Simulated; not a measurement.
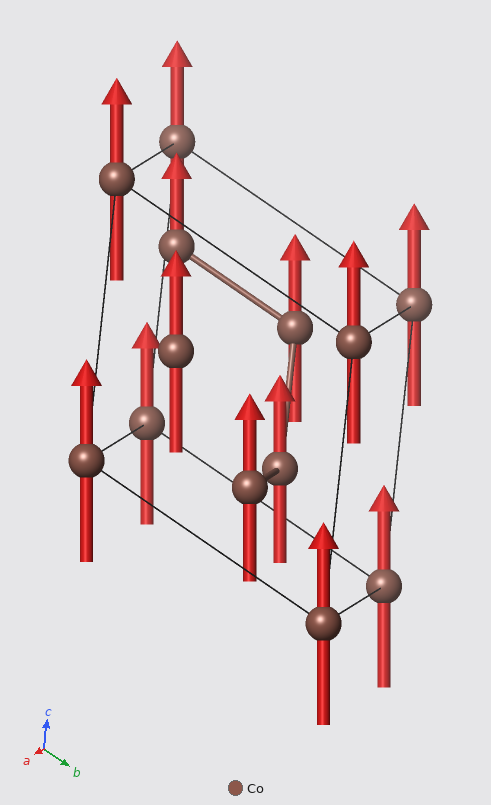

Shown here is a ball-and-stick view of the crystal, taken slightly off an axis. Atoms at the boundary of the cell (the run's own, in a reduced setting) (the box) are drawn once for each face, edge or corner they touch. Arrows are the site magnetic moments above 0.25 μB; longer means larger, and red and blue are up and down (without spin-orbit coupling the axis itself is arbitrary).

This is the state reached for Co. Run with an electronic-structure code, DFT PBEsol, scalar-relativistic, plane waves, PAW and these settings: a basis cut at 420 eV, k-points about 0.13 Å⁻¹ apart, Gaussian smearing of 0.15 eV, collinear spins.

> How are the moments ordered?

Ferromagnetic (within this cell). Site moments: 6 Co +1.4 to +1.7 μB. The net spin moment of the whole cell is 8.6 μB.

Origin of the cell: a structure listed in the Materials Project. The cell was then strained or its atoms displaced on purpose. A calculation with the program used it as input.

At this level of theory the run's own cell isn't at rest (compressed, at 52 GPa), so its distances can differ from those at equilibrium, the more so the softer the solid, and its magnetic state may change on relaxation.

Cost: the PBEsol single point behind this (6 atoms in its input) needed 1.7 min of wall time on 2 threads of Arm Neoverse V2, with a peak memory of 1.5 GiB. The command was `dft run input.yaml --threads 2 --pin off --max-ram 5120MiB --backend cpu --events-out ev --progress --plain --runs-dir out`. The host was shared, and the program was a development build.
